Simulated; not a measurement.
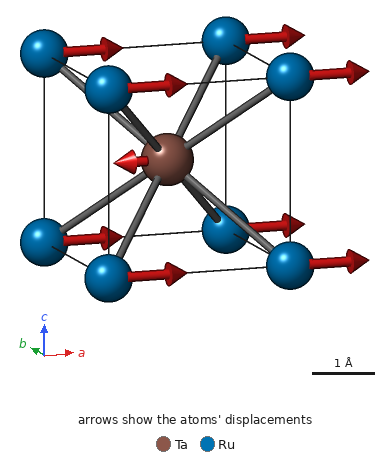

One vibrational mode of crystalline TaRu at the zone centre. The red arrows are the displacements of the atoms (eigenvector over the root of the mass), of arbitrary overall length and sign. A ball-and-stick model of the cell of the calculation, seen slightly off an axis.

Computed with DFT LDA, scalar-relativistic, plane waves, PAW. (plane-wave cutoff 420 eV; k-point mesh 16 × 16 × 16; occupations fermi dirac; smearing width 0.15 eV; no spin polarisation)

The frequencies depend somewhat on the k-mesh and the smearing.

> Describe the mode and give its frequency.

This is the T₁u mode (triply degenerate; one member of the set is drawn) at 145 cm⁻¹, the only optical level, infrared-active by symmetry. The Ru sublattice moves against the Ta sublattice, along a; the kinetic energy is shared as Ru 64 %, Ta 36 %. In this calculation the crystal has no gap, so free carriers would screen its infrared response.
